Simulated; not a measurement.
# Run report: WSi₂ (charge +4), single-point calculation

The run: single-point calculation of WSi₂ (3 atoms in the cell, total charge +4). Method and program: DFT, PBE, plane waves, PAW, no spin polarisation.

The structure derives from an entry of the Crystallography Open Database. Some settings of this run were made unusual or wrong on purpose. Figures and captions count atoms from 1; the log counts them from 0 in places.

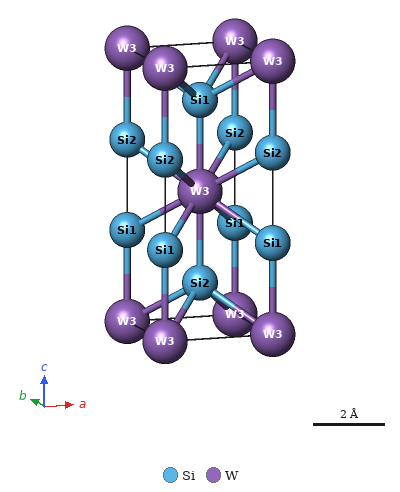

*The structure (ball-and-stick view of the cell 2 times as large as that of the calculation, set on its symmetry axes, seen slightly off an axis; atoms are numbered from 1 in the order of the input).*

Input:
```yaml
crystal:
  lattice:
    - [-1.6145299059, 1.6145299059, 3.9335489512]
    - [1.6145299059, -1.6145299059, 3.9335489512]
    - [1.6145299059, 1.6145299059, -3.9335489512]
  atoms:
    - { symbol: Si, position: [0.3345578122, 0.3345578122, 0.0] }
    - { symbol: Si, position: [0.6654421878, 0.6654421878, 0.0] }
    - { symbol: W, position: [0.0, 0.0, 0.0] }
basis:
  ecutwfc: 420
kpoints:
  mp_grid: { grid: [18, 18, 18] }
hamiltonian:
  xc: pbe
scf:
  occupations: { method: gaussian, width: 0.1 }
  max_iter: 80
output:
  forces: true
  eigenvalues: true
  stress: true
total_charge: 4
```

Launched with:
```bash
dft run input.yaml --threads 2 --pin off --max-ram 5120MiB --backend cpu --events-out ev --progress --plain --runs-dir out
```

The program's output:
```
Engine: dft, x86_64-unknown-linux-gnu
Pseudopotentials: kind: paw
Pseudopotential: Si, paw, valence charge 4, recommended cutoff 420 eV (normal), Si.paw
Pseudopotential: W, paw, valence charge 14, recommended cutoff 420 eV (normal), W.paw
Functional definition: PBE
  parameter kappa = 0.804
  parameter beta = 0.06672455060314922
  exchange = pbe_x(kappa = kappa, mu = beta*pi^2/3)
  correlation = pbe_c(beta = beta)
Crystal: 3 atoms, lattice volume = 41.014 Å³
Basis set: ecut = 420 eV, 793 PW (Γ), exchange–correlation on 64×64×64 points (8 copies of the dense FFT grid, shifted against one another)
Bands: 13, of which v1, the nominal top of the filled ones, is band 9 counted from 1 (8 counted from 0)
Symmetry: 16 space group operations
Space group: I4/mmm (ITA 139), of the structure as read, at distance tolerance 3.4e-5 Å
k-points: 480 of 5832
Non-local potential: Si, projectors of the file, l = 0: 2, l = 1: 2, l = 2: 2
Non-local potential: W, projectors of the file, l = 0: 3, l = 1: 2, l = 2: 2, l = 3: 1
PAW form: soft (Blöchl's): semilocal exchange-correlation on the pseudo side does not see the compensation charge
PAW one-centre angular grid: Si, 110 points (default); XC on 64 Gauss nodes
PAW one-centre angular grid: W, 590 points (default); XC on 64 Gauss nodes
Initial density: superposition of atomic densities (neutral atoms scaled as one to the charged cell's electrons: chi_scale 0, normalization atom), corrected by the library's trained network
Initial wavefunctions: pseudopotential atomic-orbital guess
Functional: x = pbe(κ = 0.804, μ = 0.2195149727645171), c = pbe(β = 0.06672455060314922)
SCF iter   1: F=—  HF=-11751.872636 eV  |F-HF|=—  |Δ(HF+E_count)|=         —  Δρ=4.69e-1  dr2=1.66e2  ethr=1.77e-3  ⟨swp⟩=5.7  Hψ=37901  notcnv=0
preconditioner: auto → Kerker (q_TF=auto, 2.378 Å⁻¹)  [metal: Δε(μ)=0.001 eV  Ē_g=6.298 eV  σ=0.100 eV  W_gap=0.01  n_scr=10 (ndim 8)  ℏωp=18.3 eV  f_vac=0.000  D(μ)=4.57/eV (n_scr^D=76)]
SCF iter   2: F=—  HF=-11716.589838 eV  |F-HF|=—  |Δ(HF+E_count)|=    3.53e1  Δρ=5.02e-2  dr2=2.28e0  ethr=1.77e-3  ⟨swp⟩=4.2  Hψ=23658  notcnv=0  defer=34
SCF iter   3: F=—  HF=-11716.598284 eV  |F-HF|=—  |Δ(HF+E_count)|=   8.45e-3  Δρ=2.16e-2  dr2=2.74e-1  ethr=1.77e-3  ⟨swp⟩=3.8  Hψ=16664  notcnv=0  defer=33
SCF iter   4: F=—  HF=-11716.711910 eV  |F-HF|=—  |Δ(HF+E_count)|=   1.14e-1  Δρ=6.98e-3  dr2=2.34e-2  ethr=1.52e-3  ⟨swp⟩=2.9  Hψ=15105  notcnv=0  defer=34
SCF iter   5: F=—  HF=-11716.705420 eV  |F-HF|=—  |Δ(HF+E_count)|=   6.49e-3  Δρ=1.34e-3  dr2=1.03e-3  ethr=1.30e-4  ⟨swp⟩=2.5  Hψ=10903  notcnv=0  defer=35
SCF iter   6: F=—  HF=-11716.705222 eV  |F-HF|=—  |Δ(HF+E_count)|=   1.98e-4  Δρ=4.94e-4  dr2=1.27e-4  ethr=5.73e-6  ⟨swp⟩=2.4  Hψ=9627  notcnv=0  defer=34
SCF iter   7: F=—  HF=-11716.705184 eV  |F-HF|=—  |Δ(HF+E_count)|=   3.73e-5  Δρ=1.26e-4  dr2=7.79e-6  ethr=7.06e-7  ⟨swp⟩=2.6  Hψ=9761  notcnv=0  defer=34
SCF iter   8: F=—  HF=-11716.705195 eV  |F-HF|=—  |Δ(HF+E_count)|=   1.07e-5  Δρ=1.37e-5  dr2=6.64e-8  ethr=5.56e-10  ⟨swp⟩=6.4  Hψ=41731  notcnv=0
SCF iter   9: F=-11716.705195 eV  HF=-11716.705195 eV  |F-HF|=2.93e-9  |Δ(HF+E_count)|=   1.58e-8  Δρ=3.14e-6  dr2=4.31e-9  ethr=3.69e-10  ⟨swp⟩=2.0  Hψ=22787  notcnv=0
SCF 1 converged in 9 iterations: F = -11716.705195 eV  dr2 = 4.31e-9
  greatest PAW one-centre occupation: 1.000 electrons in one spin orbital (limit 2), on the W atom at site 2 (counted from 0), in its partial waves of l = 0
SCF converged after 9 iterations
Free energy (F): -11716.705195 eV
Harris-Foulkes:  -11716.705195 eV  (|F-HF|=2.93e-9)
Internal energy: -11716.685884 eV  (E = F + TS)
E sigma→0 (E₀):  -11716.695540 eV
Entropy (-TS):   -0.019311 eV (-6.437 meV/atom)
Fermi energy:    14.293658 eV
--- Per-component energies (eV) ---
  E_band       = -147.949092
  E_kinetic    = 458.506578
  E_local      = -952.256193  (includes V_loc(G=0)·N_el)
  E_nonlocal   = 31.247572
  E_hartree    = 356.561496
  E_xc         = -334.086485
  E_vxc        = -276.677633  (∫ρ·V_xc dr)
  E_paw        = -9580.148430  (= ΣΔE_a)
  E_vpaw       = -121.890302  (= ΣTr[D̂ρ^β])
  E_aug_tail   = -0.000064  (compensation charges beyond the density's cutoff)
  E_ewald      = -1696.510358
  E_smearing   = -0.019311  (= −TS)
  E_closure    = -0.000000  (closes the sum)
  E_deformation_potential = 96.490973  (in the stress; not in F)
  Σ components = -11716.705195   (vs F -11716.705195, Δ=0.00e0)
--- Forces (eV/Å), atoms counted from 1 ---
  atom   1  Si    -0.00000000     0.00000000    -0.99422008
  atom   2  Si     0.00000000     0.00000000     0.99422008
  atom   3  W     -0.00000000     0.00000000     0.00000000
  max |Σ_I F_I| component: 2.22e-16 eV/Å
--- Stress (GPa, compression-positive) ---
       98.176250       0.000000       0.000000
        0.000000      98.176250       0.000000
        0.000000       0.000000     111.505031
  P = ⅓ Tr σ = 102.6192 GPa (1026.192 kbar)
--- Band table (eV; the first three rows and the last of 480) ---
  k-point 0: bands = ["-59.0530", "-23.1334", "-23.0621", "-23.0621", "3.7237", "10.5073", "13.3748", "13.8484", "14.1248", "14.1248", "16.6587", "20.1623", "20.5317"]
  k-point 1: bands = ["-59.0527", "-23.1325", "-23.0671", "-23.0666", "3.8225", "10.5950", "13.2790", "13.4102", "13.9338", "14.7577", "16.3446", "19.8067", "20.3118"]
  k-point 2: bands = ["-59.0516", "-23.1297", "-23.0813", "-23.0795", "4.1143", "10.8445", "12.7043", "13.4482", "13.5184", "15.4584", "15.5374", "19.2419", "20.1439"]
  k-point 479: bands = ["-59.0529", "-23.1443", "-23.0629", "-23.0629", "6.0793", "6.5429", "13.0231", "14.0907", "15.7672", "15.7672", "16.7762", "16.8657", "16.8657"]
```

Outcome:

- outcome: converged
- space group (tolerance 0.01 Å): I4/mmm (139)
- electrons treated: 18
- free energy: −11716.7052 eV
- Fermi energy: 14.294 eV
- gap on the k-point mesh: none (metallic)
- pressure: 102.62 GPa
- largest force (length of the vector): 0.994 eV/Å
- hardware: 2 threads of AMD EPYC (Zen 5), 64 GiB of memory available, shared host
- wall time: 3.9 s (CPU time 7.5 s)
- peak memory: 0.58 GiB

What went wrong:

The input was spoiled on purpose: a charge that the system can't hold (`total_charge`). So large a charge makes the cell unphysical, and its energy depends on the uniform background. The run converged all the same; its numbers are those of the faulty input and shouldn't be used.
